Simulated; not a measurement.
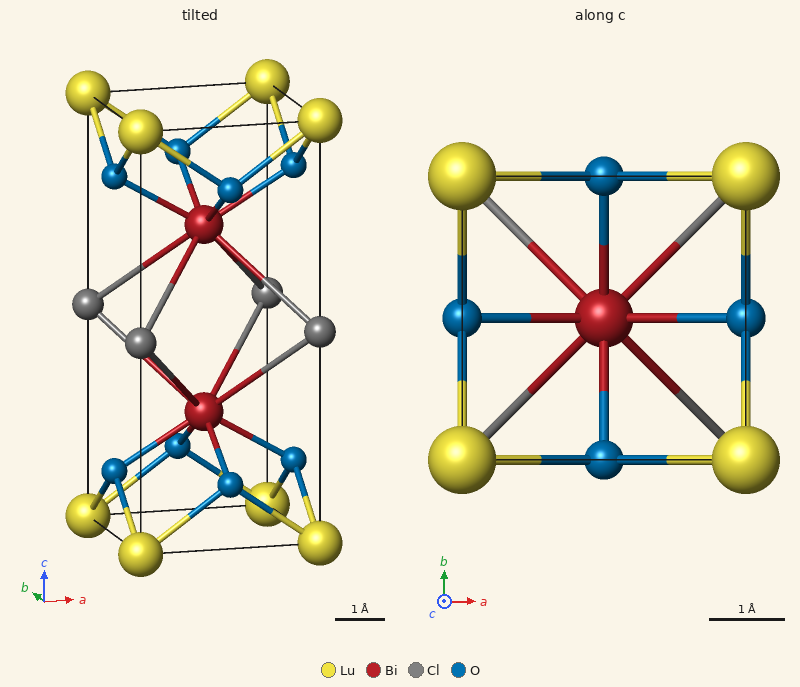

We look at a ball-and-stick model of the crystal slightly off an axis and along the c axis. The edges of the conventional unit cell are marked.

LuBi₂ClO₄, space group P4/mmm (No. 123), a = 3.817 Å, b = 3.817 Å, c = 8.844 Å, α = 90.00°, β = 90.00°, γ = 90.00°. The structure comes from a structure as deposited in the Crystallography Open Database. Earlier steps of the study may have refined or changed the cell and positions. It was run through an electronic-structure code as a DFT input.

This one geometry was computed with an electronic-structure code (DFT, plane waves, PAW) at five levels of theory: PBE, PBE0, r2SCAN, HSE06 and PBE with spin-orbit coupling.

> Which level gives the highest pressure at this volume, and what does that say about its equilibrium volume?

Highest: PBE (5.2 GPa) and PBE with spin-orbit coupling (5.4 GPa), which points to the largest equilibrium volume. Lowest, with the smallest volume: PBE0 (0.9 GPa) and HSE06 (0.9 GPa). Levels within 0.5 GPa of each other can't be told apart.

> How does the band gap change with the level of theory?

PBE with spin-orbit coupling: a gap of 1.17 eV, indirect; PBE: a gap of 1.32 eV, indirect; r2SCAN: a gap of 1.79 eV, indirect; HSE06: a gap of 2.45 eV, indirect; PBE0: a gap of 3.14 eV, indirect.

> Collect the results in a table.

| level | cutoff (eV) | k-mesh of the run's cell | gap (eV) | pressure (GPa) |
| --- | --- | --- | --- | --- |
| PBE | 420 | 6×6×4 | 1.32 | 5.2 |
| PBE0 | 420 | 4×4×2 | 3.14 | 0.9 |
| r2SCAN | 500 | 6×6×4 | 1.79 | 1.4 |
| HSE06 | 420 | 4×4×2 | 2.45 | 0.9 |
| PBE with spin-orbit coupling | 420 | 6×6×4 | 1.17 | 5.4 |

Gaps are taken on the k-mesh, the band path or extra points of each run.

Timing: 5 timed runs behind this (inputs of 8 atoms) needed 11 to 76 s of wall time each (median 17 s), on 2 threads of AMD EPYC 7R13 (Zen 3), plus one NVIDIA H100 GPU for 3 of the runs. Of these: PBE band structure, 11 s on 2 threads; r2SCAN single point, 14 s on 2 threads; HSE06 single point, 33 s on one NVIDIA H100 GPU, with 2 threads; PBE0 single point, 76 s on one NVIDIA H100 GPU, with 2 threads. Each time covers all that its run computed. The hosts were shared, so the times are rough. The program was a development build.
